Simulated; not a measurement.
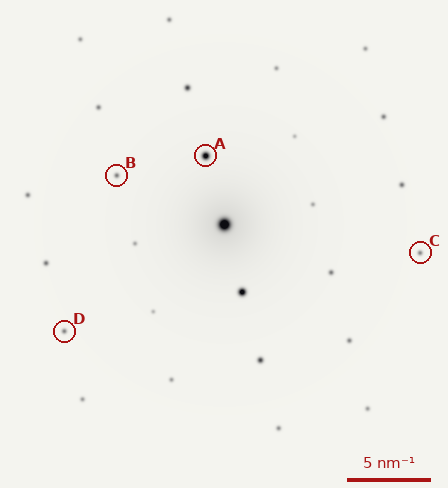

Simulated selected-area electron diffraction pattern (300 kV, kinematic approximation, thin crystal, B = 0.8 Å² for all atoms). The zone axis points towards the electron source and the pattern is seen from the source side.

The sample is Ag2O, space group P-3m1 (No. 164), a = 3.08 Å, c = 4.98 Å (hexagonal axes). Structure: coordinates from a relaxation with DFT PBEsol, scalar-relativistic, plane waves, PAW.

Spot A is indexed -1 0 1 and spot B 0 -1 3.

**Give hkl for C, D.**

C = A − 2B = -1 2 -5 (d = 0.837 Å). D = −3A + 2B = 3 -2 3 (d = 0.863 Å).

**Give [uvw].**

The cross product of A and B is parallel to [131]; every spot obeys hu + kv + lw = 0.

**What are the spacings of A and B and the angle between them?**

d(A) = 2.354 Å, d(B) = 1.410 Å, and the angle is 50.7°.

The PBEsol cell relaxation behind this (3 atoms in its input) took 20 s of wall time on 4 threads of Arm Neoverse N1, with a peak memory of 0.41 GiB. The host was shared, and the program was a development build.
